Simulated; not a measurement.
# Run report: C, geometry relaxation (part 1 of 2)

System: C (4 atoms in the cell).
Method: DFT r2SCAN, scalar-relativistic, plane waves, PAW, no spin polarisation.

The structure derives from a Materials Project entry. It belongs to a series of runs on one base structure; here: relaxed under r2SCAN. Figures and captions count atoms from 1; the log counts them from 0 in places.

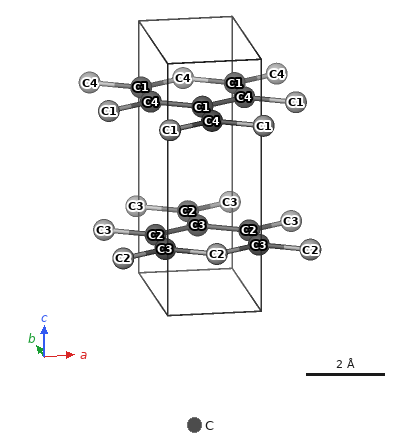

*The starting structure (ball-and-stick view of the cell 2 times as large as that of the calculation, set on its symmetry axes, seen slightly off an axis; neighbours outside the cell are drawn fainter; atoms are numbered from 1 in the order of the input).*

### Key numbers

```json
{"quantity": "outcome", "value": "converged"}
{"quantity": "space group (tolerance 0.01 Å)", "value": "Fmmm (69)"}
{"quantity": "electrons treated", "value": "16"}
{"quantity": "free energy", "value": "−1006.6716 eV"}
{"quantity": "Fermi energy", "value": "6.394 eV"}
{"quantity": "gap on the k-point mesh", "value": "0.006 eV"}
{"quantity": "pressure", "value": "0.00 GPa"}
{"quantity": "final volume", "value": "37.17 Å³"}
{"quantity": "largest force (length of the vector) at the end", "value": "under 0.001 eV/Å"}
{"quantity": "final cell", "value": "a = 2.456 Å, b = 2.456 Å, c = 7.117 Å, α = 90.00°, β = 90.00°, γ = 119.98°"}
{"quantity": "hardware", "value": "1 thread of Intel Xeon @ 2.50GHz (Skylake/Cascade Lake), 192 GiB of memory available, shared host"}
{"quantity": "wall time", "value": "3.6 min"}
{"quantity": "peak memory", "value": "0.61 GiB"}
```

### Notes

Results are sensitive to the k-point mesh.

### Input file
```yaml
crystal:
  lattice:
    - [1.2228066795, -2.116731865, 0.0]
    - [1.2228066795, 2.116731865, 0.0]
    - [0.0, 0.0, 6.7225117038]
  atoms:
    - { symbol: C, position: [0.0833124673, 0.9166875327, 0.75] }
    - { symbol: C, position: [0.5833124673, 0.4166875327, 0.25] }
    - { symbol: C, position: [0.9166875327, 0.0833124673, 0.25] }
    - { symbol: C, position: [0.4166875327, 0.5833124673, 0.75] }
basis:
  ecutwfc: 500
kpoints:
  mp_grid: { grid: [18, 18, 6] }
hamiltonian:
  xc: r2scan
scf:
  occupations: { method: fermi_dirac, width: 0.15 }
output:
  forces: true
  stress: true
  eigenvalues: true
relax:
  adjacent_minimum: "off"
  f_tol: 0.001
  max_steps: 60
  cell: { stress_tol: 0.01 }
```

Launched with:
```bash
dft run input.yaml --threads 1 --pin off --max-ram 3072MiB --backend cpu --events-out ev --progress --plain --runs-dir out
```

### The program's output
```
Engine: dft, x86_64-unknown-linux-gnu
Pseudopotentials: kind: paw
Pseudopotential: C, paw, valence charge 4, recommended cutoff 500 eV (meta_gga), C.paw
Functional definition: r2SCAN
  parameter k0 = 0.174
  parameter k1 = 0.065
  parameter a1 = 4.9479
  exchange = r2scan_x(k0 = k0, k1 = k1, a1 = a1)
  correlation = r2scan_c
Crystal: 4 atoms, lattice volume = 34.800 Å³
Basis set: ecut = 500 eV, 883 PW (Γ), exchange–correlation on 72×72×200 points (64 copies of the dense FFT grid, shifted against one another)
Bands: 12, of which v1, the nominal top of the filled ones, is band 8 counted from 1 (7 counted from 0)
Symmetry: 16 space group operations
Space group: Fmmm (ITA 69), of the structure as read, at distance tolerance 3.3e-5 Å
k-points: 364 of 1944
Non-local potential: C, projectors of the file, l = 0: 2, l = 1: 2, l = 2: 1
PAW form: soft (Blöchl's): semilocal exchange-correlation on the pseudo side does not see the compensation charge
PAW frozen core: C, regenerated for the run's functional (the file was generated under x = pbe(κ = 0.804, μ = 0.2195149727645171), c = pbe(β = 0.06672455060314922))
PAW one-centre angular grid: C, 302 points (default); XC on 239 of its mesh's 2573 points in the sphere
Initial density: superposition of atomic densities (neutral atoms: chi_scale 0, normalization atom), corrected by the library's trained network
Initial wavefunctions: pseudopotential atomic-orbital guess
Functional: x = r2scan, c = r2scan; τ floored in thin density (d = 2e-4 eV/Å³)
SCF iter   1: F=—  HF=-1006.580288 eV  |F-HF|=—  |Δ(HF+E_count)|=         —  Δρ=7.36e-3  dr2=5.61e-3  dr2_τ=8.55e-1  ethr=1.77e-3  ⟨swp⟩=5.6  Hψ=24520  notcnv=0
preconditioner: auto → none  [metal: Δε(μ)=0.104 eV  Ē_g=16.813 eV  σ=0.150 eV  W_gap=0.17  n_scr=4 (ndim 8)  ℏωp=25.2 eV  f_vac=0.007  D(μ)=0.06/eV (n_scr^D=0)  sad-step TF]
SCF iter   2: F=—  HF=-1006.656389 eV  |F-HF|=—  |Δ(HF+E_count)|=   7.61e-2  Δρ=5.34e-3  dr2=3.28e-3  dr2_τ=1.39e-4  ethr=3.51e-5  ⟨swp⟩=2.0  Hψ=11614  notcnv=0
SCF iter   3: F=—  HF=-1006.656372 eV  |F-HF|=—  |Δ(HF+E_count)|=   1.76e-5  Δρ=1.23e-3  dr2=2.67e-4  dr2_τ=1.43e-4  ethr=2.05e-5  ⟨swp⟩=2.3  Hψ=7117  notcnv=0
SCF iter   4: F=—  HF=-1006.656338 eV  |F-HF|=—  |Δ(HF+E_count)|=   3.39e-5  Δρ=6.17e-4  dr2=5.85e-5  dr2_τ=4.16e-6  ethr=1.67e-6  ⟨swp⟩=1.9  Hψ=6654  notcnv=0
SCF iter   5: F=—  HF=-1006.656330 eV  |F-HF|=—  |Δ(HF+E_count)|=   8.06e-6  Δρ=7.53e-5  dr2=6.54e-7  dr2_τ=1.70e-7  ethr=3.66e-7  ⟨swp⟩=2.4  Hψ=7374  notcnv=0
SCF iter   6: F=—  HF=-1006.656330 eV  |F-HF|=—  |Δ(HF+E_count)|=   3.24e-7  Δρ=3.00e-5  dr2=1.14e-7  dr2_τ=9.25e-9  ethr=6.25e-10  ⟨swp⟩=5.8  Hψ=21268  notcnv=0
SCF iter   7: F=-1006.656330 eV  HF=-1006.656330 eV  |F-HF|=4.33e-10  |Δ(HF+E_count)|=   2.79e-8  Δρ=5.11e-6  dr2=3.67e-9  dr2_τ=2.70e-10  ethr=6.25e-10  ⟨swp⟩=4.0  Hψ=14078  notcnv=0
SCF 1 converged in 7 iterations: F = -1006.656330 eV  dr2 = 3.67e-9
  greatest PAW one-centre occupation: 0.690 electrons in one spin orbital (limit 2), on the C atom at site 3 (counted from 0), in its partial waves of l = 0
relax step   1: F+E_penalty+E_count = -1006.65633012 eV  Δ(F+E_penalty+E_count) = +0.000e0 eV  max|allowed force component| = 7.410e-3 eV/Å  Δτ_max = 0.0000 Å  P = +4.352 GPa  Ω = 34.800 Å³  (7 SCF iters, dr2 threshold 1.00e-7 eV, accepted)
Crystal: 4 atoms, lattice volume = 36.287 Å³
Basis set: ecut = 500 eV, 943 PW (Γ), exchange–correlation on 72×72×200 points (64 copies of the dense FFT grid, shifted against one another)
Initial density: handed on by an earlier stage of this run
Initial wavefunctions: those handed on with the density
iter 1 solved again at ethr=1.15e-4 eV; its pass at ethr=3.10e-3 eV (dr2=1.85e-2 eV) is discarded
SCF iter   1: F=—  HF=-1006.637684 eV  |F-HF|=—  |Δ(HF+E_count)|=         —  Δρ=5.92e-3  dr2=1.86e-2  dr2_τ=1.21e-2  ethr=1.15e-4  ⟨swp⟩=1.3  Hψ=34806  notcnv=0
preconditioner: auto → none  [metal: Δε(μ)=0.084 eV  Ē_g=16.580 eV  σ=0.150 eV  W_gap=0.14  n_scr=4 (ndim 8)  ℏωp=24.7 eV  f_vac=0.051  D(μ)=0.06/eV (n_scr^D=0)]
SCF iter   2: F=—  HF=-1006.669446 eV  |F-HF|=—  |Δ(HF+E_count)|=   3.18e-2  Δρ=2.17e-3  dr2=2.04e-3  dr2_τ=9.44e-5  ethr=1.15e-4  ⟨swp⟩=2.9  Hψ=8301  notcnv=0
SCF iter   3: F=—  HF=-1006.669368 eV  |F-HF|=—  |Δ(HF+E_count)|=   7.82e-5  Δρ=4.47e-4  dr2=2.40e-5  dr2_τ=1.49e-6  ethr=1.27e-5  ⟨swp⟩=2.2  Hψ=7114  notcnv=0
SCF iter   4: F=—  HF=-1006.669394 eV  |F-HF|=—  |Δ(HF+E_count)|=   2.67e-5  Δρ=6.07e-5  dr2=9.25e-7  dr2_τ=8.76e-8  ethr=1.50e-7  ⟨swp⟩=2.2  Hψ=7231  notcnv=0
SCF iter   5: F=-1006.669395 eV  HF=-1006.669395 eV  |F-HF|=2.89e-8  |Δ(HF+E_count)|=   8.38e-7  Δρ=7.40e-6  dr2=8.99e-9  dr2_τ=1.49e-9  ethr=2.50e-9  ⟨swp⟩=7.1  Hψ=24661  notcnv=0
SCF 2 converged in 5 iterations: F = -1006.669395 eV  dr2 = 8.99e-9
  greatest PAW one-centre occupation: 0.688 electrons in one spin orbital (limit 2), on the C atom at site 3 (counted from 0), in its partial waves of l = 0
relax step   2: F+E_penalty+E_count = -1006.66939524 eV  Δ(F+E_penalty+E_count) = -1.307e-2 eV  max|allowed force component| = 2.628e-3 eV/Å  Δτ_max = 0.0000 Å  P = +1.375 GPa  Ω = 36.287 Å³  energy of the carried Pulay correction = -5.476e-4 eV  (5 SCF iters, dr2 threshold 4.00e-7 eV, accepted)
Crystal: 4 atoms, lattice volume = 36.906 Å³
Basis set: ecut = 500 eV, 955 PW (Γ), exchange–correlation on 72×72×200 points (64 copies of the dense FFT grid, shifted against one another)
iter 1 solved again at ethr=1.93e-5 eV; its pass at ethr=3.10e-3 eV (dr2=3.09e-3 eV) is discarded
SCF iter   1: F=—  HF=-1006.665805 eV  |F-HF|=—  |Δ(HF+E_count)|=         —  Δρ=2.44e-3  dr2=3.19e-3  dr2_τ=1.99e-3  ethr=1.93e-5  ⟨swp⟩=1.7  Hψ=34173  notcnv=0
preconditioner: auto → none  [metal: Δε(μ)=0.079 eV  Ē_g=16.576 eV  σ=0.150 eV  W_gap=0.13  n_scr=4 (ndim 8)  ℏωp=24.4 eV  f_vac=0.048  D(μ)=0.06/eV (n_scr^D=0)]
SCF iter   2: F=—  HF=-1006.670792 eV  |F-HF|=—  |Δ(HF+E_count)|=   4.99e-3  Δρ=8.51e-4  dr2=3.17e-4  dr2_τ=1.63e-5  ethr=1.93e-5  ⟨swp⟩=2.5  Hψ=7694  notcnv=0
SCF iter   3: F=—  HF=-1006.670784 eV  |F-HF|=—  |Δ(HF+E_count)|=   7.86e-6  Δρ=1.80e-4  dr2=3.83e-6  dr2_τ=2.58e-7  ethr=1.98e-6  ⟨swp⟩=2.3  Hψ=7252  notcnv=0
SCF iter   4: F=-1006.670789 eV  HF=-1006.670789 eV  |F-HF|=1.26e-7  |Δ(HF+E_count)|=   4.55e-6  Δρ=2.05e-5  dr2=6.92e-8  dr2_τ=1.12e-8  ethr=2.50e-9  ⟨swp⟩=7.4  Hψ=25543  notcnv=0
SCF 3 converged in 4 iterations: F = -1006.670789 eV  dr2 = 6.92e-8
  greatest PAW one-centre occupation: 0.687 electrons in one spin orbital (limit 2), on the C atom at site 3 (counted from 0), in its partial waves of l = 0
relax step   3: F+E_penalty+E_count = -1006.67078889 eV  Δ(F+E_penalty+E_count) = -1.394e-3 eV  max|allowed force component| = 4.710e-4 eV/Å  Δτ_max = 0.0000 Å  P = +0.066 GPa  Ω = 36.906 Å³  energy of the carried Pulay correction = -7.691e-4 eV  (4 SCF iters, dr2 threshold 4.00e-7 eV, accepted)
Crystal: 4 atoms, lattice volume = 37.070 Å³
iter 1 solved again at ethr=1.47e-6 eV; its pass at ethr=3.10e-3 eV (dr2=2.34e-4 eV) is discarded
SCF iter   1: F=—  HF=-1006.670355 eV  |F-HF|=—  |Δ(HF+E_count)|=         —  Δρ=5.73e-4  dr2=1.72e-4  dr2_τ=1.23e-4  ethr=1.47e-6  ⟨swp⟩=2.2  Hψ=33610  notcnv=0
preconditioner: auto → none  [metal: Δε(μ)=0.076 eV  Ē_g=16.599 eV  σ=0.150 eV  W_gap=0.12  n_scr=4 (ndim 8)  ℏωp=24.4 eV  f_vac=0.045  D(μ)=0.06/eV (n_scr^D=0)]
SCF iter   2: F=—  HF=-1006.670804 eV  |F-HF|=—  |Δ(HF+E_count)|=   4.49e-4  Δρ=2.26e-4  dr2=1.84e-5  dr2_τ=1.02e-6  ethr=1.07e-6  ⟨swp⟩=2.1  Hψ=6788  notcnv=0
SCF iter   3: F=—  HF=-1006.670809 eV  |F-HF|=—  |Δ(HF+E_count)|=   4.58e-6  Δρ=5.46e-5  dr2=3.44e-7  dr2_τ=2.22e-8  ethr=1.15e-7  ⟨swp⟩=2.3  Hψ=7270  notcnv=0
SCF iter   4: F=-1006.670809 eV  HF=-1006.670809 eV  |F-HF|=1.07e-8  |Δ(HF+E_count)|=   4.18e-7  Δρ=4.78e-6  dr2=3.12e-9  dr2_τ=7.26e-10  ethr=2.59e-10  ⟨swp⟩=6.5  Hψ=23884  notcnv=0
SCF 4 converged in 4 iterations: F = -1006.670809 eV  dr2 = 3.12e-9
relax step   4: F+E_penalty+E_count = -1006.67080911 eV  Δ(F+E_penalty+E_count) = -2.022e-5 eV  max|allowed force component| = 6.686e-5 eV/Å  Δτ_max = 0.0000 Å  P = -0.029 GPa  Ω = 37.070 Å³  energy of the carried Pulay correction = -8.270e-4 eV  (4 SCF iters, dr2 threshold 4.14e-8 eV, accepted)
Crystal: 4 atoms, lattice volume = 37.101 Å³
iter 1 solved again at ethr=4.43e-8 eV; its pass at ethr=3.10e-3 eV (dr2=7.08e-6 eV) is discarded
SCF iter   1: F=—  HF=-1006.670780 eV  |F-HF|=—  |Δ(HF+E_count)|=         —  Δρ=1.03e-4  dr2=4.81e-6  dr2_τ=4.50e-6  ethr=4.43e-8  ⟨swp⟩=2.5  Hψ=34081  notcnv=0
preconditioner: auto → none  [metal: Δε(μ)=0.075 eV  Ē_g=16.608 eV  σ=0.150 eV  W_gap=0.12  n_scr=4 (ndim 8)  ℏωp=24.4 eV  f_vac=0.042  D(μ)=0.06/eV (n_scr^D=0)]
SCF iter   2: F=—  HF=-1006.670802 eV  |F-HF|=—  |Δ(HF+E_count)|=   2.14e-5  Δρ=4.75e-5  dr2=6.15e-7  dr2_τ=3.58e-8  ethr=3.01e-8  ⟨swp⟩=2.0  Hψ=7068  notcnv=0
SCF iter   3: F=—  HF=-1006.670802 eV  |F-HF|=—  |Δ(HF+E_count)|=   2.56e-7  Δρ=1.10e-5  dr2=1.38e-8  dr2_τ=9.61e-10  ethr=3.84e-9  ⟨swp⟩=2.6  Hψ=7393  notcnv=0
SCF iter   4: F=-1006.670802 eV  HF=-1006.670802 eV  |F-HF|=3.82e-10  |Δ(HF+E_count)|=   1.74e-8  Δρ=8.55e-7  dr2=8.01e-11  dr2_τ=2.28e-11  ethr=4.97e-11  ⟨swp⟩=4.8  Hψ=15470  notcnv=0
SCF 5 converged in 4 iterations: F = -1006.670802 eV  dr2 = 8.01e-11
relax step   5: F+E_penalty+E_count = -1006.67080218 eV  Δ(F+E_penalty+E_count) = +6.936e-6 eV  max|allowed force component| = 2.632e-5 eV/Å  Δτ_max = 0.0000 Å  P = +0.002 GPa  Ω = 37.101 Å³  energy of the carried Pulay correction = -8.381e-4 eV  (4 SCF iters, dr2 threshold 7.96e-9 eV, accepted)
Basis set: ecut = 500 eV, 955 PW (Γ), exchange–correlation on 72×72×216 points (64 copies of the dense FFT grid, shifted against one another)
Initial wavefunctions: pseudopotential atomic-orbital guess (no wavefunctions were taken with the density)
iter 1 solved again at ethr=1.43e-7 eV; its pass at ethr=3.10e-3 eV (dr2=2.29e-5 eV) is discarded
SCF iter   1: F=—  HF=-1006.671575 eV  |F-HF|=—  |Δ(HF+E_count)|=         —  Δρ=8.52e-5  dr2=2.00e-7  dr2_τ=7.49e-7  ethr=1.43e-7  ⟨swp⟩=4.2  Hψ=38155  notcnv=0
preconditioner: auto → none  [metal: Δε(μ)=0.075 eV  Ē_g=16.610 eV  σ=0.150 eV  W_gap=0.12  n_scr=4 (ndim 8)  ℏωp=24.4 eV  f_vac=0.042  D(μ)=0.06/eV (n_scr^D=0)]
SCF iter   2: F=—  HF=-1006.671577 eV  |F-HF|=—  |Δ(HF+E_count)|=   2.05e-6  Δρ=4.36e-5  dr2=5.27e-8  dr2_τ=1.03e-7  ethr=1.25e-9  ⟨swp⟩=2.2  Hψ=7258  notcnv=0
SCF iter   3: F=—  HF=-1006.671577 eV  |F-HF|=—  |Δ(HF+E_count)|=   7.19e-7  Δρ=1.32e-6  dr2=2.20e-10  dr2_τ=6.19e-11  ethr=3.29e-10  ⟨swp⟩=2.0  Hψ=7339  notcnv=0
SCF iter   4: F=—  HF=-1006.671577 eV  |F-HF|=—  |Δ(HF+E_count)|=  4.88e-10  Δρ=3.77e-7  dr2=1.20e-11  dr2_τ=1.55e-12  ethr=1.37e-12  ⟨swp⟩=2.0  Hψ=7271  notcnv=0
SCF iter   5: F=-1006.671577 eV  HF=-1006.671577 eV  |F-HF|=1.14e-13  |Δ(HF+E_count)|=  2.41e-11  Δρ=1.98e-8  dr2=5.88e-14  dr2_τ=2.74e-14  ethr=1.00e-12  ⟨swp⟩=6.1  Hψ=19104  notcnv=0
SCF 6 converged in 5 iterations: F = -1006.671577 eV  dr2 = 5.88e-14
relax step   6: F+E_penalty+E_count = -1006.67157746 eV  Δ(F+E_penalty+E_count) = -7.753e-4 eV  max|allowed force component| = 8.224e-6 eV/Å  Δτ_max = 0.0000 Å  P = +0.019 GPa  Ω = 37.101 Å³  stress off target by 3.96e-2 GPa  SCF on the basis re-selected at this cell (its energy is not comparable with the rows above)  (5 SCF iters)
basis re-selected at this cell: Δ(F+E_penalty+E_count) = -7.753e-4 eV, ΔP = +0.017 GPa vs the last step (what re-selecting the basis moved, of the pressure what is left beyond the Pulay correction that the steps carried, after the strain that the cell walked since its last selection, with what the two solves' SCF thresholds leave and, on support functions, any second-order correction that the steps lacked; it is no measure of the basis error at this ecutwfc). The dense FFT grid was sized anew with the basis: this SCF ran on 18×18×54 points, the steps before it on 18×18×50, so part of this shift can come from that change (see relax.cell in the input reference). This SCF's stress stands 3.96e-2 GPa from its target on what of the cell is left free (relax.cell.stress_tol is 1.00e-2 GPa) and its largest allowed force component is 8.22e-6 eV/Å (relax.f_tol is 1.00e-3 eV/Å): not within both, so this SCF does not close the relaxation
Crystal: 4 atoms, lattice volume = 37.164 Å³
iter 1 solved again at ethr=2.00e-7 eV; its pass at ethr=3.10e-3 eV (dr2=3.20e-5 eV) is discarded
```
